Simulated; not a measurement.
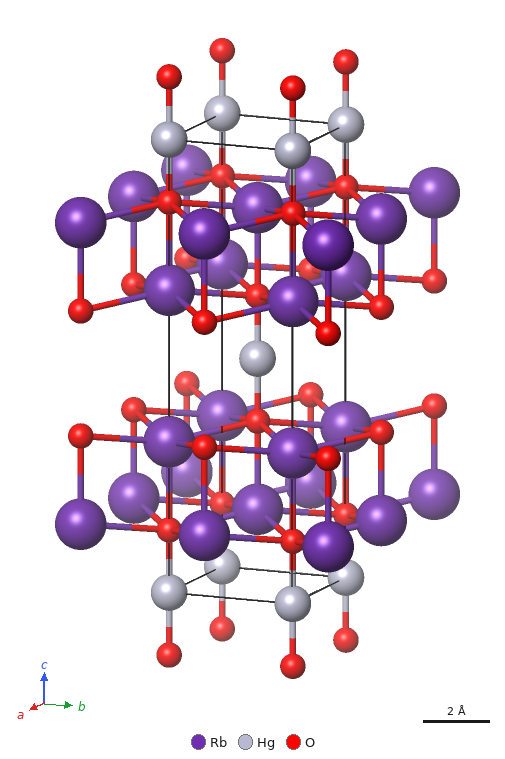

View slightly off an axis, drawn as a ball-and-stick model. The outline marks the conventional unit cell. The bonded neighbours beyond the faces are included.

Rb2HgO2, space group I4/mmm (No. 139), a = 4.14 Å, b = 4.14 Å, c = 14.24 Å, α = 90.00°, β = 90.00°, γ = 90.00°.

The numbers come from DFT, PBE, plane waves, PAW, using a basis cut at 420 eV, k-points about 0.27 Å⁻¹ apart, Fermi-Dirac smearing of 0.02 eV, no spin polarisation.

### How large a gap does the method give, if there is one?

A semiconductor at this level, with a gap of 2.24 eV, direct.

### Give the pressure and its sign.

The computed pressure is 1.8 GPa (compressed: it would expand). The stress isn't hydrostatic: its largest component is 2.6 GPa in size.

Its origin is a structure as deposited in the Crystallography Open Database. Earlier steps of the study may have refined or changed the cell and positions. It was the input of a calculation with the program.
